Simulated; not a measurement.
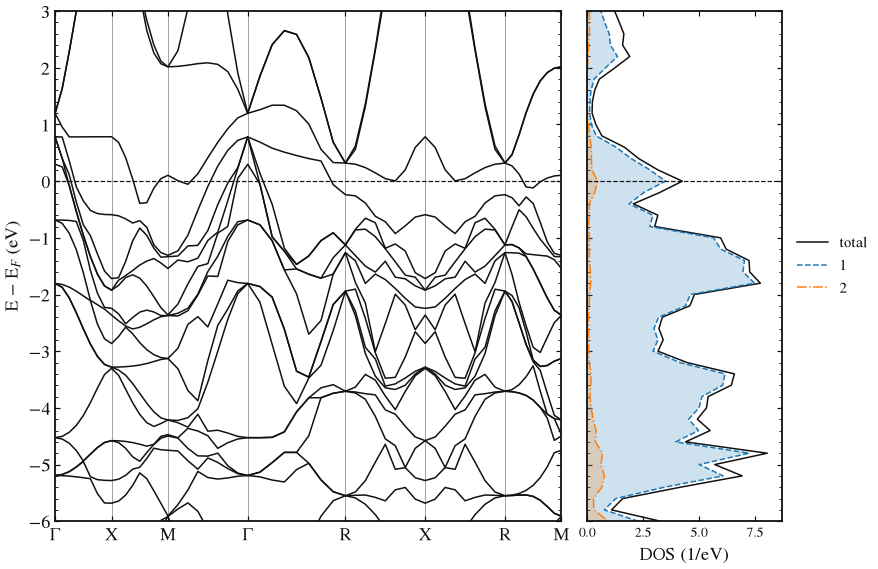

Band structure and density of states. Energies are counted from the Fermi level. The path runs straight from each named point to the next. The partial curves are projected on atomic shells.

Structure: ZnPt₃, space group Pm-3m, 4 atoms in the cell.

DFT, PBE, all-electron LAPW, scalar-relativistic, no spin polarisation, 9×9×9 k mesh, Fermi-Dirac smearing of 0.05 eV.

### The numbered curves are projections. Which is which? The candidates: Pt, Zn.

1 is Pt; 2 is Zn.

### Metal, semiconductor or insulator?

A metal: 5 bands cross the Fermi level along this path.

The cell is at 6 GPa in this functional. Spin-orbit coupling is left out, which matters for Pt.

Time and hardware: the run behind this (4 atoms in its input) took 97 s (wall time) on one thread (processor not recorded). The program was a development build.
